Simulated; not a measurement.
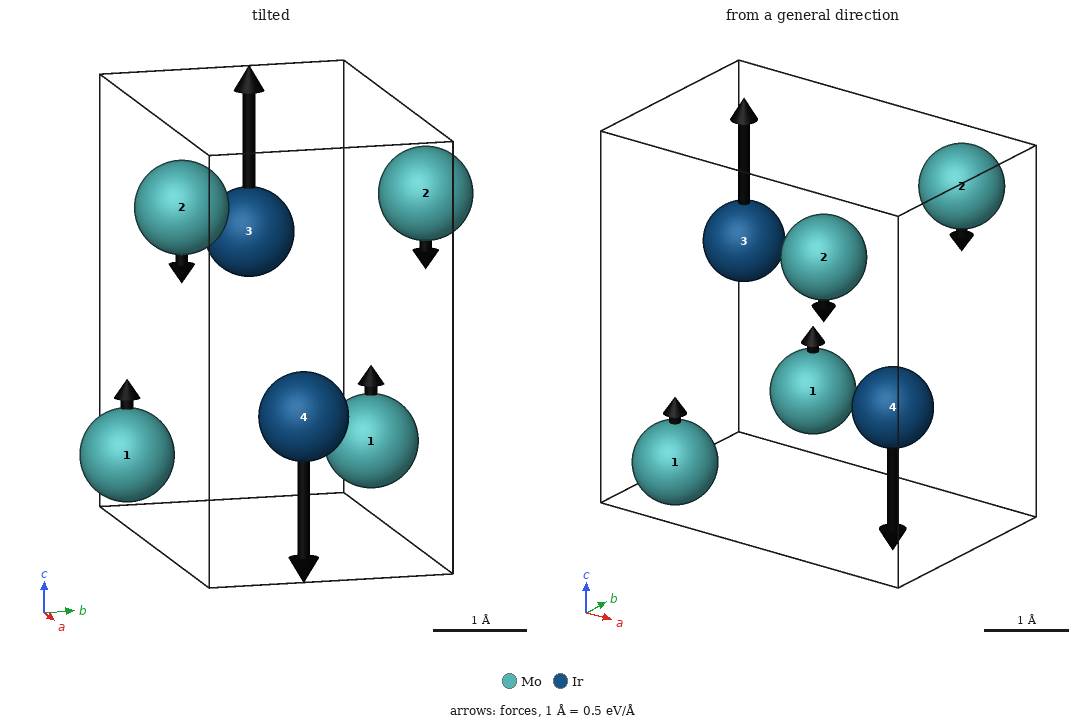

Drawn in the spheres-only manner and seen slightly off an axis and from a general direction. Thin lines show the simulation cell, with boundary atoms drawn in all their periodic places. The arrows are the computed forces on the atoms.

System: MoIr. Method: DFT PBE, scalar-relativistic, plane waves, PAW; plane waves up to 420 eV, 10×16×10 k-mesh, Gaussian smearing of 0.1 eV, no spin polarisation.

Has this structure been optimised to equilibrium?

No. The atoms still feel forces of up to about 0.69 eV/Å, far above a usual threshold of 0.01 to 0.03 eV/Å.

Which atom has the biggest force on it?

Ir3 and Ir4, about 0.69 eV/Å.

The cell started as a structure as deposited in the Crystallography Open Database. Earlier steps of the study may have refined or changed the cell and positions. The program was used for an electronic-structure calculation on it.

Time and hardware: the PBE single point behind this (4 atoms in its input) took 99 s of wall time on one thread of Intel Xeon at 2.5 GHz (Skylake/Cascade Lake), with a peak memory of 0.72 GiB. The host was shared with other jobs. The program was a development build.
